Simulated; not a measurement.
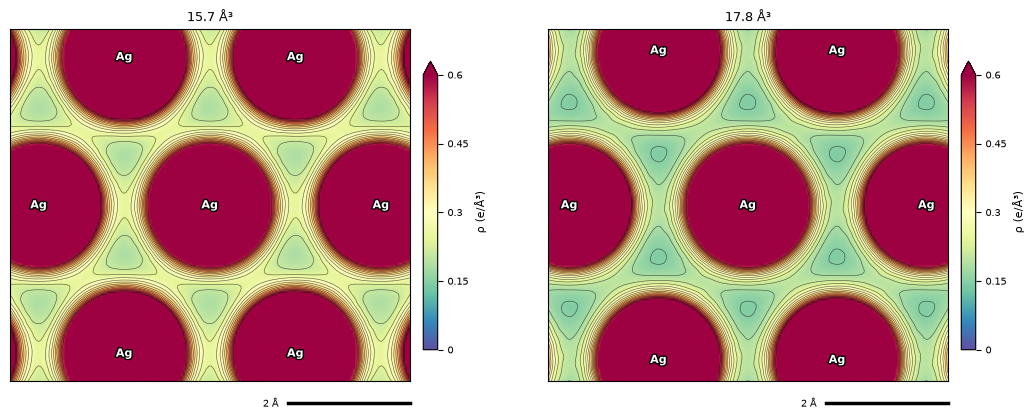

Ag. The valence pseudo-density of cells scaled evenly to different volumes (given per atom above each panel), on the (010) plane of each (indices in the axes of the cell below), at one length scale and on one colour scale.

Computed without spin polarisation.

Level of theory: DFT PBE, scalar-relativistic, plane waves, PAW.

In a PAW calculation such maps are meaningful between the atoms, not at the nuclei.

The largest cell:

```
Ag
1.0
     0.00000    2.07359    2.07359
     2.07359    0.00000    2.07359
     2.07359    2.07359    0.00000
Ag
1
Direct
  0.00000 0.00000 0.00000
```

| volume (Å³/atom) | Ag–Ag contact in the plane (Å) | ρ at its midpoint (e/Å³) | pressure (GPa) | 
| --- | --- | --- | --- |
| 15.69 | 2.810 | 0.247 | 17.0 | 
| 17.30 | 2.903 | ? | ? | 
| 17.83 | 2.932 | 0.195 | 0.0 | 

Q: What values belong in the row with question marks?

A: Over the known rows ln ρ falls by 1.94 per Å of Ag–Ag distance (the line through the two), which gives 0.206 e/Å³ at 2.903 Å; the calculation gives 0.207 e/Å³. For the pressure, a straight line in volume between the neighbouring rows gives 4.2 GPa; the calculation gives 3.1, lower because pressure rises ever faster on compression.

Wall-clock times: PBE single point (2 runs), 2.7 to 3.1 s each; PBE cell relaxation, 13 s. They ran on one thread of Intel Xeon Platinum 8375C (Ice Lake). Launch command: `dft run input.yaml --threads 1 --pin off --max-ram 2560MiB --backend cpu --events-out ev --progress --plain --runs-dir out`. This isn't a like-for-like benchmark. The hosts were shared with other jobs. The program was a development build.
